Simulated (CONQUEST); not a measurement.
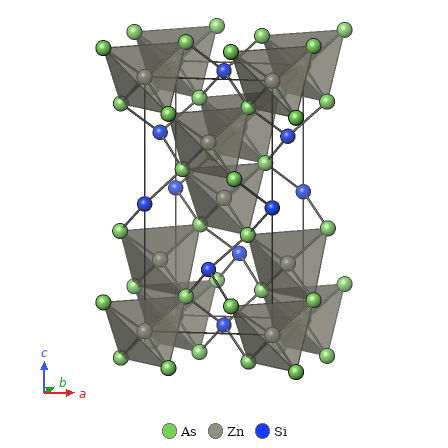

System: ZnSiAs₂, space group I-42d (No. 122). The picture shows the conventional cell.

Structure:
```yaml
crystal:
  lattice:
    - [5.60696, 0.00000, 0.00000]
    - [0.00000, 5.60696, 0.00000]
    - [0.00000, 0.00000, 10.93868]
  atoms:
    - { symbol: As, position: [0.26279, 0.25000, 0.12500] }
    - { symbol: As, position: [0.76279, 0.75000, 0.62500] }
    - { symbol: As, position: [0.25000, 0.73721, 0.87500] }
    - { symbol: As, position: [0.75000, 0.23721, 0.37500] }
    - { symbol: As, position: [0.25000, 0.76279, 0.37500] }
    - { symbol: As, position: [0.75000, 0.26279, 0.87500] }
    - { symbol: As, position: [0.23721, 0.25000, 0.62500] }
    - { symbol: As, position: [0.73721, 0.75000, 0.12500] }
    - { symbol: Zn, position: [0.00000, 0.50000, 0.25000] }
    - { symbol: Zn, position: [0.50000, 0.00000, 0.75000] }
    - { symbol: Zn, position: [0.00000, 0.00000, 0.00000] }
    - { symbol: Zn, position: [0.50000, 0.50000, 0.50000] }
    - { symbol: Si, position: [0.00000, 0.50000, 0.75000] }
    - { symbol: Si, position: [0.50000, 0.00000, 0.25000] }
    - { symbol: Si, position: [0.00000, 0.00000, 0.50000] }
    - { symbol: Si, position: [0.50000, 0.50000, 0.00000] }
```

How it was computed, with CONQUEST 1.3: DFT in numerical atomic orbitals with pseudopotentials, no spin polarisation; energies at scaled volumes of the given cell, shape and fractions fixed, counted from the fit's minimum, third-order Birch-Murnaghan fit. Level: PBE.

k mesh 5×5×3; occupations Fermi–Dirac; smearing width 0.05 eV; potentials PseudoDojo NC PBE; program settings basis DZP, grid points 60,60,108.

What does the calculation give for the energy and pressure against volume? The volume takes the values 20.20, 20.63, 21.06, 21.49, 21.92, 22.35, 22.78 Å³/atom.

A third-order Birch–Murnaghan fit gives V0 = 22.48 Å³/atom, B0 = 66.4 GPa and B′ = 4.9. The energy is 58.96 meV/atom at volume 20.20 Å³/atom and 0.81 meV/atom at 22.78 Å³/atom; the lowest computed point is at volume 22.35 Å³/atom (0.13 meV/atom). The pressure falls from 9.30 GPa at volume 20.20 Å³/atom to −0.90 GPa at 22.78 Å³/atom, and changes sign near 22.50 Å³/atom.

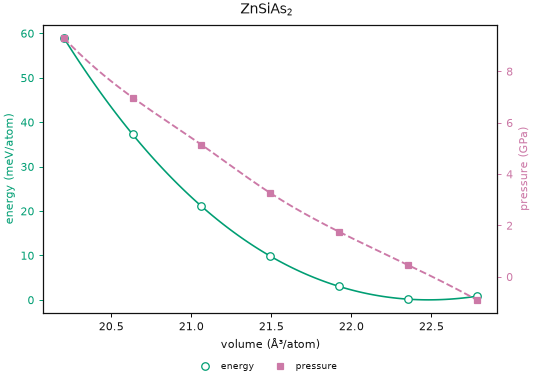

Limits of the calculation: shape and atomic fractions are frozen while scaling, which makes layered, chain and framework solids too stiff.

Run time: the PBE equation of state behind this took 16 min on one thread of AMD EPYC 9B14 (Zen 4). The host was shared with other jobs.
